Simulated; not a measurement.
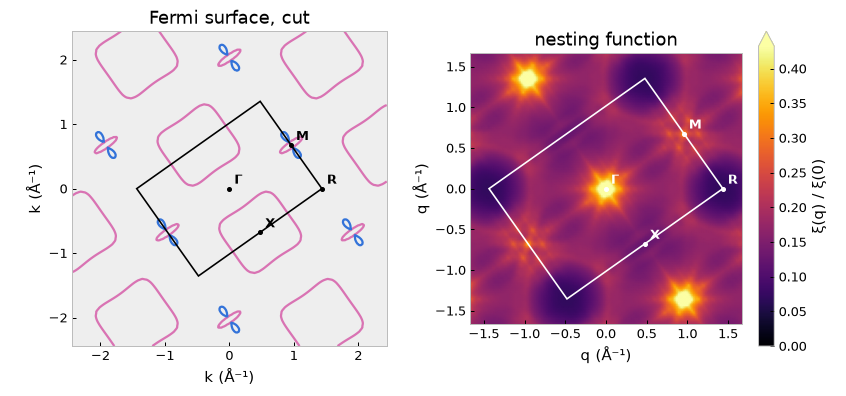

YMg (space group Pm-3m, No. 221): a cut of the Fermi surface and the nesting function ξ(q) = Σ δ(ε_k) δ(ε_k+q) over all sheets (each δ a Gaussian as wide as the level changes between mesh points, at least 0.03 eV; heights depend on it), both in the plane through Γ, R and M.

All numbers here come from DFT LDA, scalar-relativistic, plane waves, PAW; levels and slopes on a dense k mesh at the converged density. No spin polarisation. The levels come from a k mesh of 32×32×32 points. Cell and positions as given, without relaxation.

Where does the nesting function have its highest maximum apart from q = 0?

The highest maximum lies at M, at q = (0.00, −0.50, −0.50) in units of the primitive reciprocal vectors. It reaches 0.39 of the value at q = 0, against a mean of 0.17. A peak of ξ alone doesn't prove an instability there.

Spin-orbit coupling is left out; with Y it can split, shift or remove sheets. Necks and pockets thinner than about two mesh steps aren't resolved, so separate pockets may in truth be joined.

Cost: the run behind this (2 atoms in its input) took 34 s of wall time on one thread of Arm Neoverse V2. Launch command: `dft run input.yaml --threads 1 --pin off --max-ram 3072MiB --backend cpu --events-out ev --progress --plain --runs-dir out`. The host was shared, and the program was a development build.
